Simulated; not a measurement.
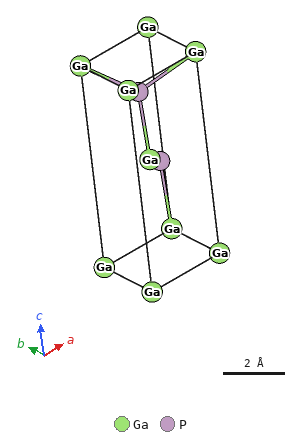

Lattice vibrations of solid GaP, space group F-43m (No. 216), at the zone centre of a doubled cell. The picture is a ball-and-stick view of the cell of the calculation, seen slightly off an axis.

These are results of DFT PBE, scalar-relativistic, plane waves, PAW, not measurements. Settings: plane-wave cutoff 420 eV; k-point mesh 12 × 12 × 8; occupations gaussian; smearing width 0.05 eV; no spin polarisation.

Frequencies are those without the non-analytic (LO–TO) term.

Which modes does it have, at what frequencies, and is it stable there?

Answer. The calculation's cell holds 4 atoms, so there are 9 modes besides the translations, in 5 levels. No level is unstable.

```tsv
level	degeneracy	frequency (cm⁻¹)	origin
1	2	80	zone boundary
2	1	224	zone boundary
3	2	342	zone boundary
4	3	345	zone centre
5	1	352	zone boundary
```

The modes drawn as arrows (one member of each degenerate set):

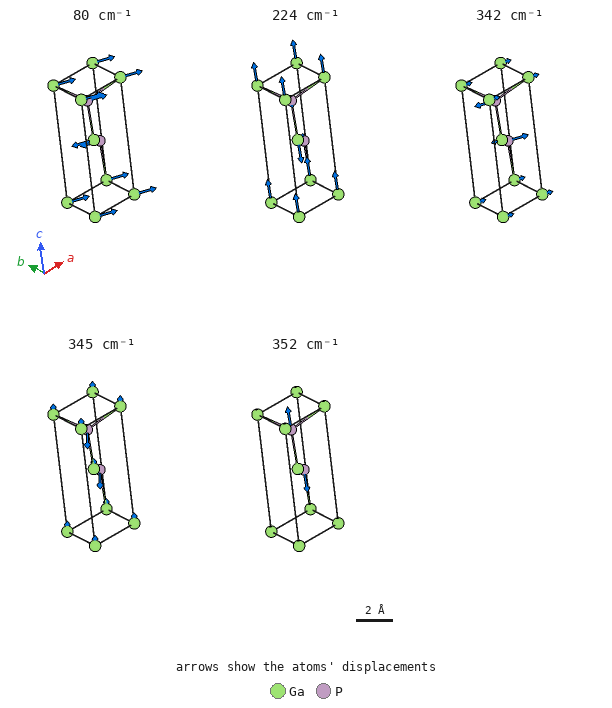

The PBE phonon run behind this took 4.5 min of wall time on 2 threads of Intel Xeon Platinum 8259CL (Skylake/Cascade Lake), with a peak memory of 1.3 GiB. The host was shared, so the time is rough. The program was a development build.
